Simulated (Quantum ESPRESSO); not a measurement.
Geometry relaxation, with input and output: Ta2C (part 3 of 3)

Continued. System: Ta2C (3 atoms in the cell). Method: Kohn-Sham DFT of a periodic cell, LDA with rVV10, JTH 2.0 LDA, no spin polarisation (Quantum ESPRESSO 7.5); cutoff 489.81 eV, 6×6×3 k-mesh, fermi-dirac of 0.1 eV. The structure derives from an entry of the Crystallography Open Database.

Geometry of the input (Å; fractional positions):
```
3.1075  -0.0142  0.0828
-1.5660  2.6825  0.0377
0.1319  0.1454  4.9702
Ta 0.3352  0.6680  0.2494
Ta 0.6701  0.3346  0.7496
C  0.9948  0.9974  0.0010
```

Log, continued
```
   -49.8339 -49.8219 -16.7752 -16.7162 -16.4351 -16.3092 -16.2477 -16.1721
     6.8026  11.5830  13.1971  13.6105  15.4800  16.1867  17.2467  19.6921
    19.8466  21.0744  22.3983  23.0939  24.0575  24.7593

          k = 0.1643-0.4837 0.0098 (  1012 PWs)   bands (ev):

   -49.8455 -49.8113 -16.7554 -16.6123 -16.5130 -16.4075 -16.2460 -16.1116
     6.8007  11.5560  13.3804  13.6774  14.8241  15.7662  17.1990  20.5363
    20.7498  21.6909  22.5163  23.0596  23.6137  24.2891

          k = 0.1587-0.4899 0.2186 (  1015 PWs)   bands (ev):

   -49.8386 -49.8182 -16.7698 -16.6928 -16.4810 -16.3522 -16.2596 -16.0869
     6.8280  11.5408  13.1432  13.5119  15.6319  16.1983  17.1383  19.3009
    19.9891  21.5466  22.4467  22.9944  24.2090  25.1355

          k = 0.1699-0.4775-0.1990 (  1012 PWs)   bands (ev):

   -49.8396 -49.8172 -16.7882 -16.6938 -16.4444 -16.3608 -16.2437 -16.1114
     6.7620  11.8196  13.1648  13.5319  15.5262  16.0955  17.3012  18.5567
    20.2912  21.4914  22.4301  23.0311  23.6414  25.2556

          k = 0.1653-0.2898 0.0041 (  1010 PWs)   bands (ev):

   -49.8688 -49.8171 -16.7287 -16.4886 -16.4850 -16.2625 -16.1615 -16.0287
     6.1946  11.9347  12.7744  13.9685  15.2085  15.7082  17.1942  19.3810
    19.6943  20.8506  21.5357  22.6696  23.5606  24.7941

          k = 0.1597-0.2960 0.2129 (  1017 PWs)   bands (ev):

   -49.8554 -49.8306 -16.6678 -16.5571 -16.3593 -16.2958 -16.1936 -16.0880
     6.2912  12.1340  12.6619  13.5582  15.7511  15.9783  17.3972  17.8245
    19.9035  20.7485  21.4609  22.4489  23.6724  25.0825

          k = 0.1709-0.2836-0.2047 (  1020 PWs)   bands (ev):

   -49.8574 -49.8286 -16.6829 -16.5449 -16.3694 -16.3013 -16.1734 -16.0891
     6.2799  12.1090  12.6815  13.6079  15.7974  16.0160  17.1913  18.1397
    19.7334  20.5403  21.5255  22.2841  23.8971  25.0003

          k = 0.1663-0.0960-0.0016 (  1019 PWs)   bands (ev):

   -49.8887 -49.8254 -16.8212 -16.3354 -16.2288 -16.2033 -16.1002 -15.9754
     5.4952  11.7258  12.7844  14.3279  15.4340  16.7772  17.5955  18.5680
    18.8651  19.3764  20.8924  21.5502  22.6959  25.1351

          k = 0.1607-0.1022 0.2072 (  1029 PWs)   bands (ev):

   -49.8747 -49.8394 -16.6855 -16.3447 -16.2716 -16.1859 -16.1305 -16.0602
     5.7112  11.2314  13.2426  14.3496  15.2572  16.7114  16.8484  18.3457
    19.5620  20.0029  21.1153  21.4720  23.2570  24.0355

          k = 0.1719-0.0898-0.2104 (  1029 PWs)   bands (ev):

   -49.8712 -49.8430 -16.6362 -16.3630 -16.2775 -16.1841 -16.1302 -16.0908
     5.7631  11.0990  13.1669  14.1512  15.7195  16.3408  17.1479  18.6331
    19.4104  20.1132  21.1384  21.6760  22.9528  24.3312

          k = 0.3347 0.1956-0.0146 (  1016 PWs)   bands (ev):

   -49.8556 -49.8195 -16.6307 -16.6007 -16.4981 -16.3365 -16.1537 -16.1194
     6.4475  11.5083  13.2333  14.1641  14.7077  16.1913  16.7550  19.6110
    20.2126  21.0309  21.6507  22.4880  24.3847  24.9082

          k = 0.3291 0.1894 0.1942 (  1014 PWs)   bands (ev):

   -49.8554 -49.8197 -16.7637 -16.6621 -16.3723 -16.2884 -16.2025 -16.0412
     6.4622  11.1812  13.2131  14.2462  15.0909  16.4241  16.8954  19.8727
    20.2632  20.9386  20.9701  21.6435  23.9769  25.1493

          k = 0.3403 0.2018-0.2234 (  1017 PWs)   bands (ev):

   -49.8384 -49.8368 -16.7427 -16.6096 -16.3078 -16.2727 -16.2191 -16.1856
     6.3849  11.8410  13.2525  14.3553  14.9398  15.7450  16.7580  19.0239
    19.2574  20.9728  22.1578  22.3548  23.3549  26.3331

          k = 0.3358 0.3894-0.0203 (  1008 PWs)   bands (ev):

   -49.8375 -49.8185 -16.7159 -16.5941 -16.4698 -16.4215 -16.2566 -16.2063
     6.8081  11.7303  13.4516  13.7420  14.8391  16.1495  16.4070  20.2593
    20.3685  21.9060  22.5030  23.0689  23.7883  24.3168

          k = 0.3302 0.3833 0.1885 (  1012 PWs)   bands (ev):

   -49.8422 -49.8137 -16.7735 -16.7362 -16.4311 -16.4052 -16.2532 -16.0517
     6.8047  11.4252  13.2768  13.5664  15.7740  16.5905  16.7707  18.6111
    20.3434  21.4167  22.7055  23.1537  24.2508  24.5626

          k = 0.3414 0.3956-0.2291 (  1008 PWs)   bands (ev):

   -49.8327 -49.8232 -16.7849 -16.7060 -16.4358 -16.3231 -16.2349 -16.1704
     6.7585  11.7937  13.1023  13.6199  15.6056  16.5561  16.7985  18.2467
    21.0436  21.2415  22.2905  22.9537  23.7265  25.1662

          k = 0.3368 0.5833-0.0260 (  1012 PWs)   bands (ev):

   -49.8305 -49.8174 -16.7081 -16.5268 -16.5202 -16.4348 -16.3790 -16.2431
     6.9519  12.4625  12.6387  14.0127  15.3781  15.8985  16.3854  20.2814
    20.4642  21.4366  21.8583  22.1172  23.7924  26.5757

          k = 0.3312 0.5771 0.1828 (  1011 PWs)   bands (ev):

   -49.8328 -49.8150 -16.6977 -16.6454 -16.6315 -16.4860 -16.2444 -16.0952
     7.0007  12.1819  12.2765  13.8205  16.0188  16.3996  16.8631  19.4545
    20.2939  20.5264  22.4464  22.6917  24.9456  25.7334

          k = 0.3424 0.5895-0.2348 (  1015 PWs)   bands (ev):

   -49.8322 -49.8156 -16.6903 -16.6474 -16.6294 -16.4859 -16.2372 -16.1108
     7.0040  12.1897  12.2785  13.8264  16.0059  16.3984  16.8630  19.5326
    20.2936  20.4658  22.3618  22.7041  24.9644  25.7722

          k = 0.3316-0.3859 0.0025 (  1004 PWs)   bands (ev):

   -49.8445 -49.8143 -16.7372 -16.5995 -16.5107 -16.3868 -16.2583 -16.1326
     6.7983  11.6083  13.4135  13.7210  14.8356  15.8234  16.8509  20.4560
    20.7304  21.7782  22.4913  23.0598  23.6592  24.2720

          k = 0.3260-0.3921 0.2113 (  1018 PWs)   bands (ev):

   -49.8379 -49.8209 -16.7907 -16.7063 -16.4143 -16.3483 -16.2376 -16.1210
     6.7500  11.7781  13.1231  13.5389  15.5709  16.1532  17.1265  18.5712
    20.6308  21.5380  22.4306  22.9459  23.6027  25.0961

          k = 0.3372-0.3797-0.2063 (  1018 PWs)   bands (ev):

   -49.8391 -49.8198 -16.7639 -16.6999 -16.4623 -16.3756 -16.2236 -16.0935
     6.8186  11.4876  13.1837  13.4962  15.7941  16.3252  16.9417  18.7617
    20.1884  21.7807  22.6232  23.0396  24.2537  25.0375

          k = 0.3327-0.1920-0.0032 (  1007 PWs)   bands (ev):

   -49.8605 -49.8174 -16.6769 -16.6161 -16.5002 -16.2936 -16.1640 -16.0476
     6.4201  11.4324  13.1057  14.0999  14.7634  15.9722  17.2340  19.6080
    20.4193  21.1918  21.7712  22.4179  24.4282  24.8866

          k = 0.3271-0.1982 0.2056 (  1015 PWs)   bands (ev):

   -49.8526 -49.8253 -16.7797 -16.6172 -16.3702 -16.2594 -16.1815 -16.0880
     6.3433  11.8725  13.0727  14.3641  14.8658  15.7351  16.9496  19.2633
    19.5362  20.9048  21.6259  22.1856  23.4251  26.3497

          k = 0.3383-0.1858-0.2120 (  1010 PWs)   bands (ev):

   -49.8475 -49.8305 -16.7166 -16.6544 -16.3609 -16.2715 -16.1636 -16.1323
     6.4804  11.2131  13.1397  14.1631  15.0918  16.0294  17.3518  19.7091
    20.4654  20.9111  21.1929  21.6287  23.9563  25.3170

          k = 0.3337 0.0018-0.0089 (  1014 PWs)   bands (ev):

   -49.8657 -49.8203 -16.6735 -16.4855 -16.4694 -16.2695 -16.2003 -16.0626
     6.2284  11.8905  12.8814  13.9345  15.4195  15.8376  17.0691  18.8591
    19.2012  21.0303  21.3798  23.1249  23.9429  25.1224

          k = 0.3281-0.0044 0.1999 (  1020 PWs)   bands (ev):

   -49.8606 -49.8255 -16.7348 -16.5362 -16.3493 -16.2676 -16.2291 -16.0407
     6.2436  12.1075  12.7059  13.7008  15.8207  15.9091  16.9912  18.3533
    19.9307  20.4910  21.4800  22.4021  23.4924  24.8544

          k = 0.3393 0.0080-0.2177 (  1016 PWs)   bands (ev):

   -49.8482 -49.8379 -16.6508 -16.5588 -16.3000 -16.2763 -16.2111 -16.1674
     6.2842  12.1398  12.6256  13.7865  15.7466  15.9095  17.1169  17.9117
    20.0081  20.9439  21.3173  22.5515  23.4577  24.8716

          k =-0.5021-0.2934 0.0219 (  1006 PWs)   bands (ev):

   -49.8313 -49.8247 -16.7833 -16.6366 -16.4127 -16.3696 -16.2811 -16.1741
     6.7973  11.2878  13.6358  13.9763  14.1826  16.2963  16.9812  20.7368
    21.3215  22.3127  22.9086  23.1261  23.2747  23.6549

          k =-0.5077-0.2996 0.2307 (  1011 PWs)   bands (ev):

   -49.8383 -49.8177 -16.8528 -16.7798 -16.3451 -16.3288 -16.2238 -16.1130
     6.7240  11.0520  13.3788  14.2181  14.9560  16.5248  17.1915  19.6008
    20.0499  22.1494  22.7338  22.8415  23.2832  25.4697

          k =-0.5011-0.0996 0.0162 (  1014 PWs)   bands (ev):

   -49.8362 -49.8208 -16.7037 -16.5736 -16.4575 -16.4231 -16.2810 -16.2155
     6.8081  11.7342  13.4515  13.7572  14.8990  16.1650  16.4264  19.7978
    20.6414  21.8057  22.4330  23.2600  23.6739  24.3345

          k =-0.5067-0.1058 0.2250 (  1016 PWs)   bands (ev):

   -49.8337 -49.8232 -16.7825 -16.6933 -16.4464 -16.3459 -16.2210 -16.1542
     6.7526  11.8034  13.1035  13.5794  15.6620  16.5766  16.9663  17.8328
    21.1293  21.4334  22.3297  22.9079  23.6171  25.2788

          k =-0.4955-0.0934-0.1926 (  1011 PWs)   bands (ev):

   -49.8413 -49.8157 -16.7686 -16.7373 -16.4273 -16.3627 -16.2755 -16.0690
     6.8000  11.4196  13.3168  13.5551  15.5745  16.6136  16.8403  19.1240
    20.2192  21.2615  22.5091  22.9711  24.3936  24.4906

          k =-0.5000 0.0942 0.0105 (  1007 PWs)   bands (ev):

   -49.8417 -49.8171 -16.7145 -16.5787 -16.5133 -16.3854 -16.2837 -16.1522
     6.8142  11.6103  13.4487  13.6356  15.0050  15.8673  16.8648  19.7385
    20.8590  21.7198  22.4319  23.4237  23.6606  24.6285

          k =-0.5056 0.0880 0.2193 (  1011 PWs)   bands (ev):

   -49.8324 -49.8265 -16.7676 -16.7283 -16.4155 -16.3024 -16.2234 -16.1824
     6.7823  11.5117  13.2614  13.5972  15.4442  16.3458  17.0496  19.6736
    19.9622  21.2633  22.3335  23.0121  24.1494  24.5874

          k =-0.4944 0.1004-0.1983 (  1016 PWs)   bands (ev):

   -49.8414 -49.8175 -16.8002 -16.6800 -16.4646 -16.3443 -16.2609 -16.0670
     6.7496  11.7994  13.0959  13.4861  15.5906  16.3536  17.2538  18.0324
    20.5788  21.6660  22.6276  23.0376  23.3637  25.7046

          k =-0.5052-0.8749 0.0390 (  1012 PWs)   bands (ev):

   -49.8439 -49.8159 -16.7935 -16.6425 -16.5239 -16.3265 -16.2229 -16.0949
     6.8099  11.0914  13.4190  13.9601  14.2214  16.0808  17.6590  20.7733
    21.6892  22.1934  22.8564  22.9046  23.6482  23.7425

          k =-0.5108-0.8811 0.2478 (  1017 PWs)   bands (ev):

   -49.8380 -49.8218 -16.8610 -16.7641 -16.3421 -16.3006 -16.1998 -16.1283
     6.7029  11.1044  13.2866  14.1689  14.9849  16.4029  17.2022  19.5676
    20.5034  22.0408  22.6888  22.8814  23.0664  25.6264

     the Fermi energy is    17.8173 ev

!    total energy              =   -1435.32785039 Ry
     total all-electron energy =     -1435.327850 Ry
     estimated scf accuracy    <          1.7E-12 Ry
     smearing contrib. (-TS)   =      -0.00232865 Ry
     internal energy E=F+TS    =   -1435.32552174 Ry

     The total energy is F=E-TS. E is the sum of the following terms:
     one-electron contribution =     -22.74488813 Ry
     hartree contribution      =      33.54581293 Ry
     xc contribution           =     -58.38348577 Ry
     ewald contribution        =    -208.54834300 Ry
     one-center paw contrib.   =   -1179.19461777 Ry

     convergence has been achieved in   8 iterations

     Forces acting on atoms (cartesian axes, Ry/au):

     atom    1 type  1   force =    -0.00011730   -0.00003320    0.00006222
     atom    2 type  1   force =     0.00001599    0.00000264   -0.00008189
     atom    3 type  2   force =     0.00010131    0.00003057    0.00001966

     Total force =     0.000193     Total SCF correction =     0.000006
     Energy error            =      7.8E-07 Ry
     Gradient error          =      1.2E-04 Ry/Bohr

     bfgs converged in  10 scf cycles and   9 bfgs steps
     (criteria: energy <  1.0E-05 Ry, force <  4.0E-04 Ry/Bohr)

     End of BFGS Geometry Optimization

     Final energy             =   -1435.3278503903 Ry

     File ./tmp/pwscf.bfgs deleted, as requested
Begin final coordinates

ATOMIC_POSITIONS (alat)
Ta              -0.0022756964        0.5658716845        0.4184318839
Ta               0.5406044182        0.3392696247        1.2191473219
C                0.4958407572        0.8583522657        0.0387442658
End final coordinates

=------------------------------------------------------------------------------=
   JOB DONE.
=------------------------------------------------------------------------------=
```

Trajectory as extended XYZ (Å, eV, eV/Å), 10 frames, from step=0 to step=9
```
3
Lattice="3.1075 -0.0142 0.0828 -1.5660 2.6825 0.0377 0.1319 0.1454 4.9702" Properties=species:S:1:pos:R:3:forces:R:3 step=0 energy=-19528.57038
Ta    0.0283    1.8234    1.2926   -0.7618  -0.7166   0.5802
Ta    1.6571    0.9972    3.7937    0.3422   0.4816  -0.3735
C     1.5295    2.6615    0.1249    0.4196   0.2350  -0.2067
3
Lattice="3.1075 -0.0142 0.0828 -1.5660 2.6825 0.0377 0.1319 0.1454 4.9702" Properties=species:S:1:pos:R:3:forces:R:3 step=1 energy=-19528.60372
Ta    0.0127    1.8087    1.3046   -0.3857  -0.4546   0.1074
Ta    1.6641    1.0071    3.7860    0.2790   0.3934  -0.0825
C     1.5381    2.6663    0.1206    0.1067   0.0612  -0.0249
3
Lattice="3.1075 -0.0142 0.0828 -1.5660 2.6825 0.0377 0.1319 0.1454 4.9702" Properties=species:S:1:pos:R:3:forces:R:3 step=2 energy=-19528.62173
Ta   -0.0056    1.7878    1.3111   -0.0404  -0.1893  -0.2171
Ta    1.6766    1.0246    3.7813    0.1165   0.2318   0.1638
C     1.5439    2.6697    0.1188   -0.0761  -0.0425   0.0532
3
Lattice="3.1075 -0.0142 0.0828 -1.5660 2.6825 0.0377 0.1319 0.1454 4.9702" Properties=species:S:1:pos:R:3:forces:R:3 step=3 energy=-19528.62670
Ta   -0.0130    1.7759    1.3083    0.0707  -0.0834  -0.1976
Ta    1.6835    1.0362    3.7836    0.0164   0.1327   0.1545
C     1.5445    2.6700    0.1192   -0.0871  -0.0494   0.0431
3
Lattice="3.1075 -0.0142 0.0828 -1.5660 2.6825 0.0377 0.1319 0.1454 4.9702" Properties=species:S:1:pos:R:3:forces:R:3 step=4 energy=-19528.62924
Ta   -0.0159    1.7662    1.3025    0.1002  -0.0212  -0.0633
Ta    1.6878    1.0467    3.7884   -0.0565   0.0455   0.0509
C     1.5430    2.6692    0.1202   -0.0437  -0.0243   0.0124
3
Lattice="3.1075 -0.0142 0.0828 -1.5660 2.6825 0.0377 0.1319 0.1454 4.9702" Properties=species:S:1:pos:R:3:forces:R:3 step=5 energy=-19528.62974
Ta   -0.0139    1.7641    1.3001    0.0656  -0.0208   0.0063
Ta    1.6870    1.0495    3.7904   -0.0575   0.0244  -0.0041
C     1.5418    2.6685    0.1206   -0.0082  -0.0036  -0.0022
3
Lattice="3.1075 -0.0142 0.0828 -1.5660 2.6825 0.0377 0.1319 0.1454 4.9702" Properties=species:S:1:pos:R:3:forces:R:3 step=6 energy=-19528.63001
Ta   -0.0110    1.7628    1.2993    0.0256  -0.0240   0.0376
Ta    1.6849    1.0512    3.7911   -0.0403   0.0148  -0.0293
C     1.5410    2.6681    0.1207    0.0147   0.0092  -0.0083
3
Lattice="3.1075 -0.0142 0.0828 -1.5660 2.6825 0.0377 0.1319 0.1454 4.9702" Properties=species:S:1:pos:R:3:forces:R:3 step=7 energy=-19528.63017
Ta   -0.0084    1.7612    1.2995   -0.0012  -0.0185   0.0359
Ta    1.6825    1.0529    3.7909   -0.0186   0.0073  -0.0290
C     1.5408    2.6680    0.1206    0.0199   0.0112  -0.0069
3
Lattice="3.1075 -0.0142 0.0828 -1.5660 2.6825 0.0377 0.1319 0.1454 4.9702" Properties=species:S:1:pos:R:3:forces:R:3 step=8 energy=-19528.63025
Ta   -0.0070    1.7596    1.3004   -0.0085  -0.0067   0.0140
Ta    1.6808    1.0543    3.7903   -0.0022   0.0016  -0.0123
C     1.5411    2.6682    0.1205    0.0106   0.0052  -0.0017
3
Lattice="3.1075 -0.0142 0.0828 -1.5660 2.6825 0.0377 0.1319 0.1454 4.9702" Properties=species:S:1:pos:R:3:forces:R:3 step=9 energy=-19528.63026
Ta   -0.0071    1.7591    1.3008   -0.0030  -0.0009   0.0016
Ta    1.6806    1.0547    3.7899    0.0004   0.0001  -0.0021
C     1.5414    2.6683    0.1204    0.0026   0.0008   0.0005
```

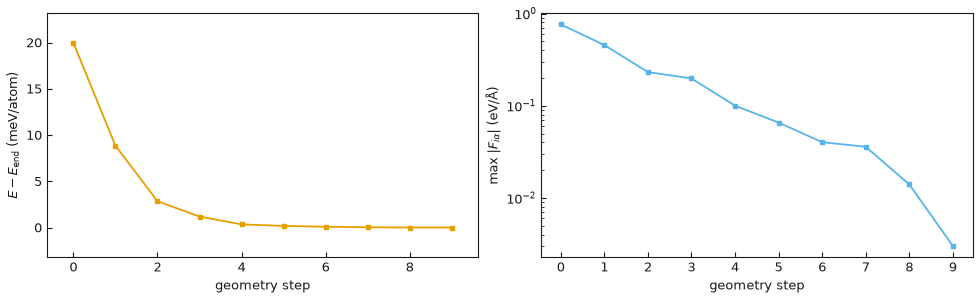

Figure 1. Progress of the relaxation, step by step (steps are counted from 0).

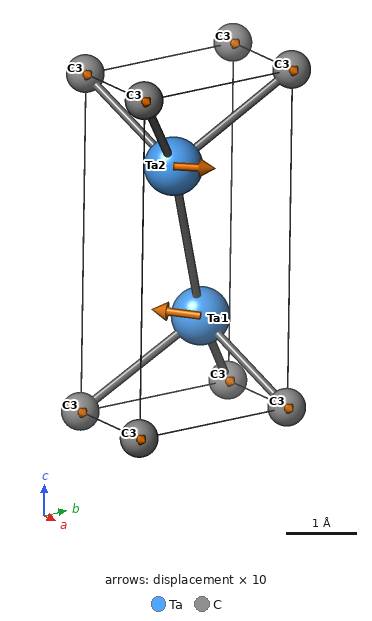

Figure 2. The starting structure with the displacements as orange arrows, magnified 10 times (ball-and-stick view of the cell of the calculation, seen slightly off an axis). Ta1 moves most: 0.074 Å. By element the largest moves are Ta 0.074 Å, C 0.014 Å. The lattice vectors keep their values. Among the contacts that change: Ta1–Ta2 2.974 → 3.054 Å, Ta1–C3 2.078 → 2.149 Å, Ta2–C3 2.229 → 2.188 Å. Among the angles that change: Ta1–C3–Ta2 86.8° → 89.0°. The space group (tolerance 0.01 Å) goes from P1 (No. 1) to P-1 (No. 2). After 9 geometry steps the energy has fallen by 20.0 meV per atom. The largest force component goes from 0.76 to 0.003 eV/Å. (Atoms are counted from 1 in the order of the input.)

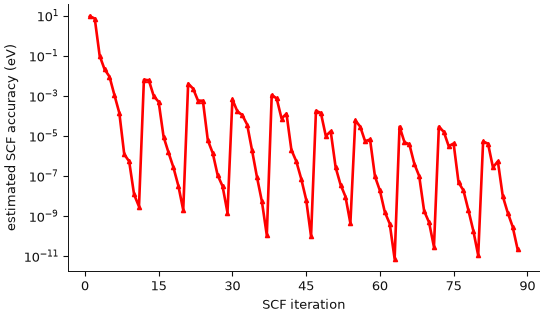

Figure 3. Convergence of the self-consistent field: estimated SCF accuracy against the iteration. The field takes 88 iterations in all.

Key numbers

```json
{"quantity": "outcome", "value": "converged"}
{"quantity": "space group (tolerance 0.01 Å)", "value": "P1 (1) → P-1 (2)"}
{"quantity": "electrons treated", "value": "30"}
{"quantity": "free energy", "value": "−19528.6303 eV"}
{"quantity": "Fermi energy", "value": "17.817 eV"}
{"quantity": "gap on the k-point mesh", "value": "none (metallic)"}
{"quantity": "final volume", "value": "41.26 Å³"}
{"quantity": "largest force (length of the vector) at the end", "value": "0.004 eV/Å"}
{"quantity": "final cell", "value": "a = 3.109 Å, b = 3.106 Å, c = 4.974 Å, α = 88.63°, β = 86.96°, γ = 120.50°"}
{"quantity": "wall time", "value": "2.8 min"}
{"quantity": "peak memory", "value": "0.11 GiB"}
```

Notes

Further notes kept with the run: rVV10 parameter b fitted to another functional. Points of doubt noted for this run: coarse mesh; rvv10 parameter b fitted to another functional. Spin–orbit coupling is left out, which matters for Ta.

Hardware: one thread of Intel Xeon Platinum 8375C (Ice Lake). The host was shared with other jobs.
